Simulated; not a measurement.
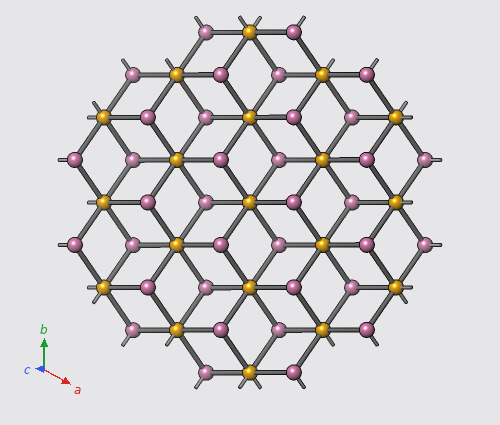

The picture shows a finite piece of the underlying net of a crystal structure, nodes on the atoms' positions. Nodes are coloured by topological kind. One layer is drawn. Edges to nodes outside the piece are drawn as stubs.

**Describe the net.**

A binodal (3,6)-connected, two-periodic (layers) net. It is the kgd net, known from the layers of CdI2 (1T type).

**Give point symbol and coordination sequence of each kind of node.**

3-connected node: 4^3, sequence 3, 12, 9, 24, 15, 36; 6-connected node: 4^6.6^6.8^3, sequence 6, 6, 18, 12, 30, 18.

The net was derived as follows. The compound is TlBiTe₂ (space group R-3m, No. 166), taken as a calculation's input that goes back to an entry of the Crystallography Open Database (an earlier step may have relaxed or displaced it). Bonds are taken as Bi–Te below 3.7 Å; Tl is left out of the net, as the electropositive filling of the structure. Atoms with one bond or none are removed and atoms with two bonds are replaced by edges, until no such atom is left. Te is a 3-connected node; Bi is a 6-connected node, in the ratio 2:1.

The PBE single point behind this (4 atoms in its input) took 38 s on one thread (processor not recorded). The command was `dft run input.yaml --threads 1 --pin off --max-ram 1228MiB --backend cpu --events-out ev --progress --plain --runs-dir out`. The program was a development build.
